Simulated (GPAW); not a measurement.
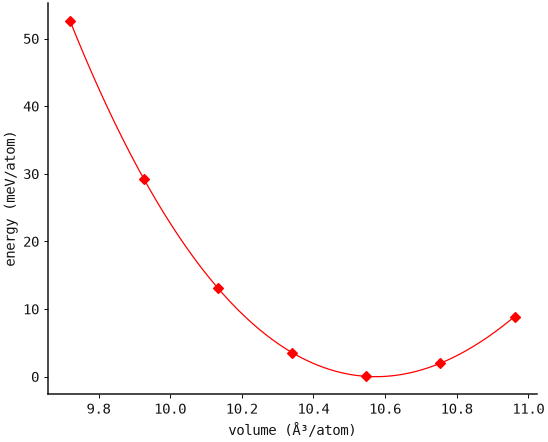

Plotted: energy against volume.

How it was computed, with GPAW 26.7.0: PAW DFT in plane waves, on a grid or in atomic orbitals, no spin polarisation; energies at scaled volumes of the given cell, shape and fractions fixed, counted from the fit's minimum, third-order Birch-Murnaghan fit. Level: PBE.

### For which of these solids was it computed?
A. Pt, Fm-3m (No. 225)
B. Se, P3_121 (No. 152)
C. SiC, P6_3mc (No. 186)

C, SiC: energy from 0.04 meV/atom to 52.63 meV/atom, V0 10.57 Å³/atom, B0 213 GPa. The others give: Pt, energy from 0 meV/atom to 124 meV/atom, V0 15.6 Å³/atom, B0 247 GPa; Se, energy from 0.26 meV/atom to 62.10 meV/atom, V0 28.68 Å³/atom, B0 50.1 GPa.

For Pt, limits of the calculation: spin-orbit coupling left out, heavy elements.

For Se, limits of the calculation: the atomic fractions, and in a volume scan the shape, are frozen while scaling, which makes layered, chain and framework solids too stiff.

For SiC, limits of the calculation: grid eggbox errors; the atomic fractions, and in a volume scan the shape, are frozen while scaling, which makes layered, chain and framework solids too stiff.

Cost: 3 timed runs behind this (PBE equation of state) needed 43 s to 3.7 min of wall time each, on one thread of Arm Neoverse V1 or Intel Xeon Platinum 8375C (Ice Lake). The hosts were shared, so the times are rough.
